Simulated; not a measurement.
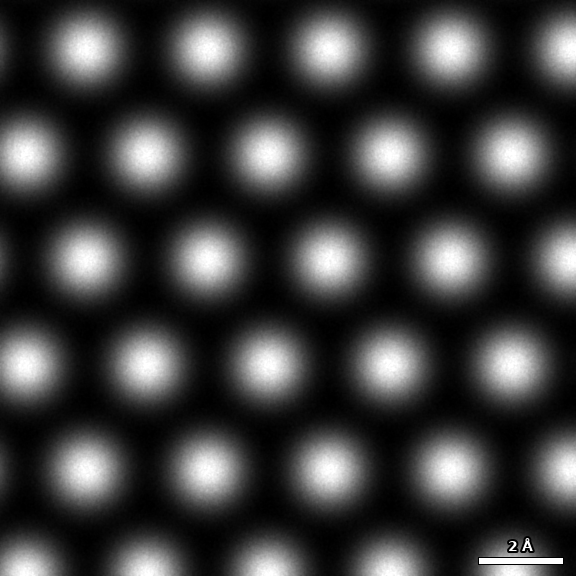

Dark-field STEM-like image of LuHg (Pm-3m, No. 221). The image is simulated as a sum over atoms of Z^1.7, blurred by a 1.30 Å probe (no channelling). Shot noise was added. Atomic positions: the end point of a relaxation with the program, DFT, PAW plane waves, r2scan.

```yaml
crystal:
  lattice:
    - [3.61759, 0.00000, 0.00000]
    - [0.00000, 3.61759, 0.00000]
    - [0.00000, 0.00000, 3.61759]
  atoms:
    - { symbol: Hg, position: [0.00000, 0.00000, 0.00000] }
    - { symbol: Lu, position: [0.50000, 0.50000, 0.50000] }
```

Question: Along which zone axis is the crystal seen: [111], [110], [221] or [211]? (Directions equivalent by symmetry count as one.)

Answer: [111]. The projected cells are 2.95 × 2.95 Å, 120° for [111]; 2.56 × 3.62 Å, 90° for [110]; 1.71 × 2.70 Å, 108° for [221]; 2.09 × 2.56 Å, 90° for [211], and the image repeats as the [111] one does.

The run behind this (2 atoms in its input) took 9.5 s of wall time on 2 threads of Intel Xeon 6975P-C (Granite Rapids). The host was shared, and the program was a development build.
